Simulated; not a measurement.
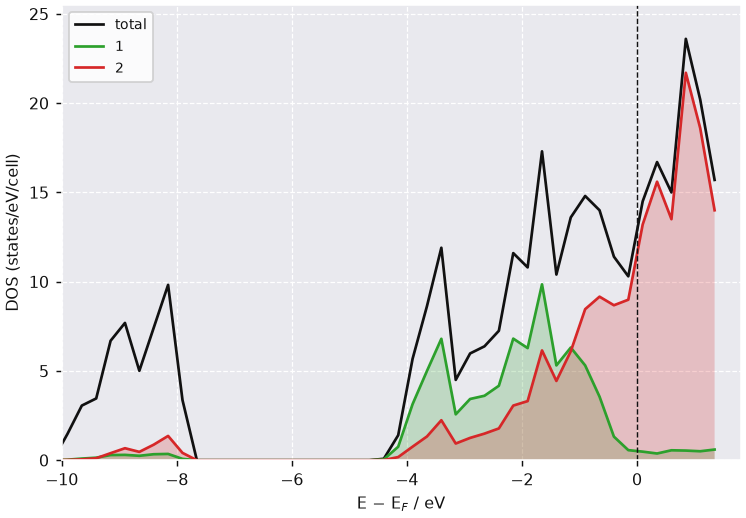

Density of states. Energies are counted from the Fermi level. The partial curves are projected on Löwdin-orthogonalised atomic shells.

The material is Sc₅Pb₃, space group P6_3/mcm (No. 193), 16 atoms in the cell.

Level of theory: DFT with PBE, PAW plane waves, no spin polarisation, 5×5×6 k mesh, Fermi-Dirac smearing of 0.021 eV.

**Assign each number in the legend. The candidates: Pb 6p, Sc 3d.**

1 is Pb 6p; 2 is Sc 3d.

**Metal or insulator, and how many states lie at the Fermi level?**

It is a metal. The density of states at the Fermi level is about 12 per eV and cell (mean within 0.25 eV), or 0.78 per atom.

Spin-orbit coupling is left out, which matters for Pb.

Time and hardware: the run behind this (16 atoms in its input) took 2.6 min of wall time on one thread (processor not recorded). The program was a development build.
